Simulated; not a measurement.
Input file:

```
crystal:
  lattice:
    - [2.6492, 0.0, 0.0]
    - [-1.3246, 2.2942744997, 0.0]
    - [0.0, 0.0, 3.0173]
  atoms:
    - { symbol: Ti, position: [0.6666666667, 0.3333333333, 0.0] }
    - { symbol: O, position: [0.0, 0.0, 0.5] }
basis:
  ecutwfc: 520.0
kpoints:
  mp_grid: { grid: [18, 18, 16] }
hamiltonian:
  xc: pbesol
  pseudopotentials: { kind: paw, paw: { folder: soft_1 } }
scf:
  occupations: { method: gaussian, width: 0.15 }
output:
  forces: true
  stress: true
  eigenvalues: true
  write_density: true
  write_potential: true
  elf: true
  volumetric_format: npy
```

Run with:

```sh
dft run input.yaml --threads 1 --pin off --max-ram 2048MiB --backend cpu --events-out ev --progress --plain --runs-dir out
```

Below, planes, directions and counts refer to the conventional cell (a = 2.65 Å, b = 2.65 Å, c = 3.02 Å, α = 90.00°, β = 90.00°, γ = 120.00°).

Space group P-6m2; computed pressure about 5 GPa in this cell; computed without spin polarisation; PAW files of the earlier set (soft_1).

The calculation used an electronic-structure code, DFT PBEsol, scalar-relativistic, plane waves, PAW.

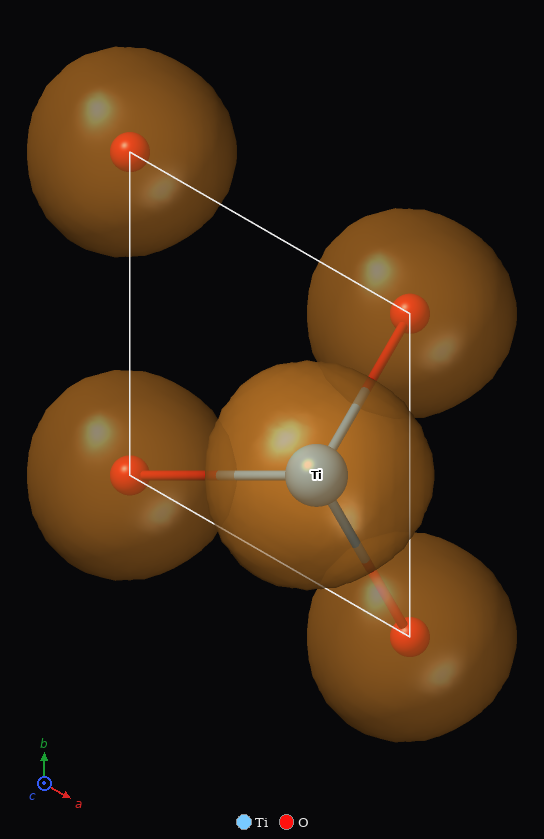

TiO. Isosurface of the valence pseudo-density at 0.6 e/Å³ (orange), seen along the c axis. Sticks mark near contacts.

Core electrons are frozen (PAW), and the valence fields are smoothed inside the atomic spheres.

> How is the density connected at this value?

At this value the density breaks into separate islands; it holds about 80 % of the electrons treated as valence (semicore included). It bridges none of the near contacts. It is pinched off along the shortest Ti–O (2.15 Å) and Ti–Ti (2.65 Å) contacts. On the grid the lowest density along these lines, outside the cores, is 0.43 e/Å³ (Ti–O, 2.15 Å) and 0.28 e/Å³ (Ti–Ti, 2.65 Å).

> Does the calculation give a band gap?

It has no gap at the Fermi level in this calculation; for some compounds with open d or f shells that is a failure of the functional, or of the magnetic order tried, and not a property.

The PBEsol single point behind this (2 atoms in its input) needed 31 s of wall time on one thread of Arm Neoverse N1, with a peak memory of 0.39 GiB. The host was shared, and the program was a development build.
